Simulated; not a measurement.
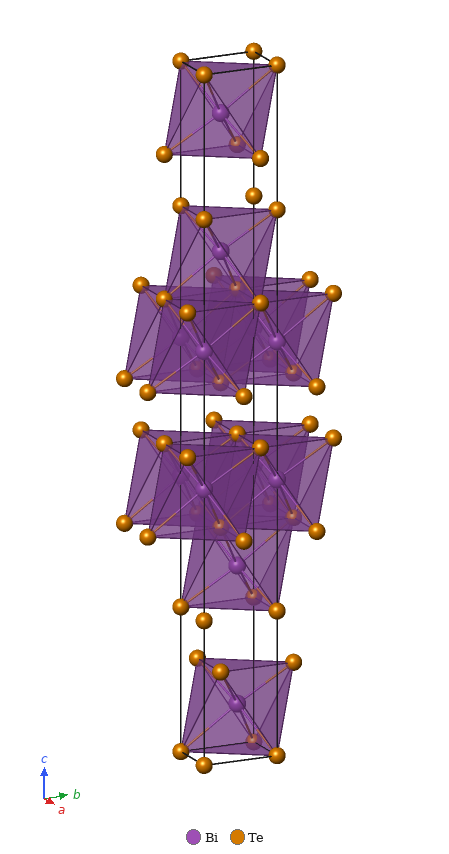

Bi₂Te₃, space group R-3m (No. 166), a = 4.386 Å, b = 4.386 Å, c = 30.497 Å, α = 90.00°, β = 90.00°, γ = 120.00°. A polyhedral rendering, viewed slightly off an axis. One conventional unit cell is framed, with atoms on its boundary repeated. Some atoms of the next cells are drawn as well. This one geometry was run with six functionals. The cell is a structure as deposited in the Crystallography Open Database.

Alike in all runs: unnamed code; potentials built-in PAW; cutoff 420 eV; k mesh 4 × 4 × 4 on the run's cell of 5 atoms; occupations fermi-dirac, width 0.05 eV; no spin polarisation; no spin-orbit coupling.

| level | pressure (GPa) | gap (eV) |
| --- | --- | --- |
| PBE | 1.9 | 0.30 |
| CAM-B3LYP | 1.7 | 2.67 |
| PBE0 | 0.3 | 1.16 |
| HF | 4.7 | 4.71 |
| revPBE0 | ? | ? |
| HSE03 | 0.5 | 0.55 |

Fill in the row of revPBE0.

Pressure 1.0 GPa; gap 1.20 eV. That is between HSE03 and CAM-B3LYP in pressure.

Order the levels by the equilibrium volume that these pressures point to, smallest first.

PBE0 (0.3 GPa), HSE03 (0.5 GPa), revPBE0 (1.0 GPa), CAM-B3LYP (1.7 GPa), PBE (1.9 GPa), HF (4.7 GPa). A higher pressure at one volume points to a larger equilibrium volume, as long as the bulk moduli are alike; rows a few tenths of a GPa apart can't be told apart.

Gaps are the least found on the k-mesh, which can miss the band edges.

Caveat: rows whose functional differs from that of their potentials carry a shift in pressure and volume, which can reorder them; spin-orbit coupling is left out, which shifts the gaps of compounds of heavy elements; gaps of a few tenths of an eV or less are fragile: at this level of theory the bands may already be inverted off the mesh, while the real compound's gap is often wider than semilocal functionals give.

Wall-clock times with 5 atoms in the input: PBE single point, 3.8 s; revPBE0 single point, 61 s; HF single point, 2 min; PBE0 single point, 2.1 min; HSE03 single point, 2.2 min; CAM-B3LYP single point, 2.6 min. They ran on 2 threads of various Arm Neoverse and Intel Xeon processors. Launch command of the longest: `dft run input.yaml --threads 2 --pin off --max-ram 5632MiB --backend cpu --events-out ev --progress --plain --runs-dir out`. Each time covers all that its run computed. The hosts were shared with other jobs. The program was a development build.
